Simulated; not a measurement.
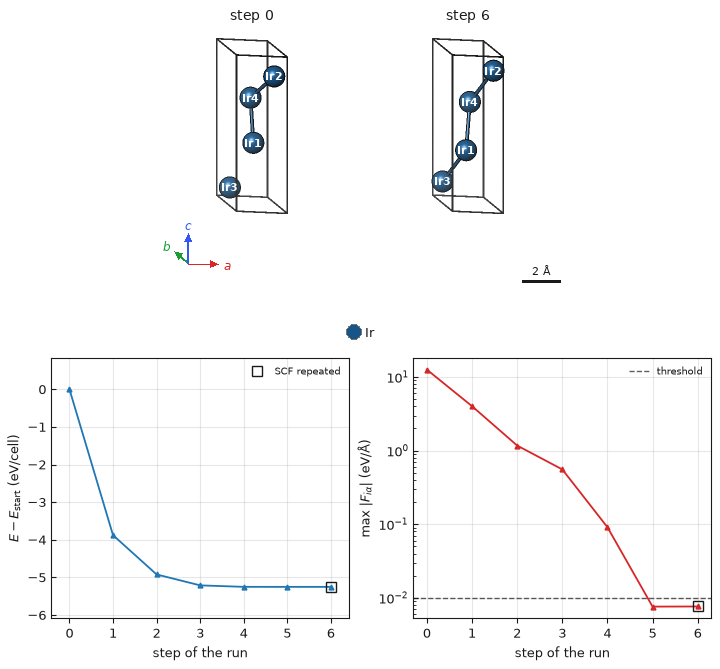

First and last geometry of a relaxation of solid Ir (set up in P1), with the history of the run. The picture is a ball-and-stick view of the cell of the calculation, seen slightly off an axis.

Case: a zone-boundary wave of random shape, sigma 0.4 Å; relaxed back.

These are results of DFT r2SCAN, scalar-relativistic, plane waves, PAW, not measurements. Set-up: plane-wave cutoff 500 eV; k-point mesh 12 × 12 × 4; occupations gaussian; smearing width 0.15 eV; no spin polarisation; atoms relaxed in a fixed cell; force threshold 0.01 eV/Å; at most 80 steps.

**Read the history and describe the run.**

It converged. After 5 accepted moves (6 points after the start) the energy has fallen by 5.251 eV per cell of the calculation. The largest force component goes from 13 to 0.0076 eV/Å. 1 step only repeated the SCF at the same geometry. Ir1 moves most: 0.53 Å in a general direction near [−2 −3 −1]. The cell doesn't change. Some distances before and after: Ir1–Ir3 3.346 → 2.636 Å, Ir2–Ir4 2.086 → 2.636 Å, Ir1–Ir3 (another image) 3.127 → 2.636 Å, Ir1–Ir3 (another image) 3.084 → 2.636 Å. New near contacts form, among them: Ir1–Ir3 (3.35 → 2.64 Å). The space group (tolerance 0.01 Å) goes from P1 (No. 1) to P-3m1 (No. 164).

| step | E − E(0), meV/atom | largest force component, eV/Å | note |
| --- | --- | --- | --- |
| 0 | 0.00 | 12.6262 |  |
| 1 | -969.21 | 4.0229 |  |
| 2 | -1230.07 | 1.1736 |  |
| 3 | -1302.69 | 0.5559 |  |
| 4 | -1312.54 | 0.0912 |  |
| 5 | -1312.66 | 0.0076 |  |
| 6 | -1312.66 | 0.0076 | same geometry, SCF repeated |

Time and hardware: the r2SCAN relaxation behind this (4 atoms in its input) took 16 min on 2 threads of Intel Xeon at 2.5 GHz (Skylake/Cascade Lake), with a peak memory of 1.2 GiB. The command was `dft run input.yaml --threads 2 --pin off --max-ram 5120MiB --backend cpu --events-out ev --progress --plain --runs-dir out`. The host was shared with other jobs. The program was a development build.
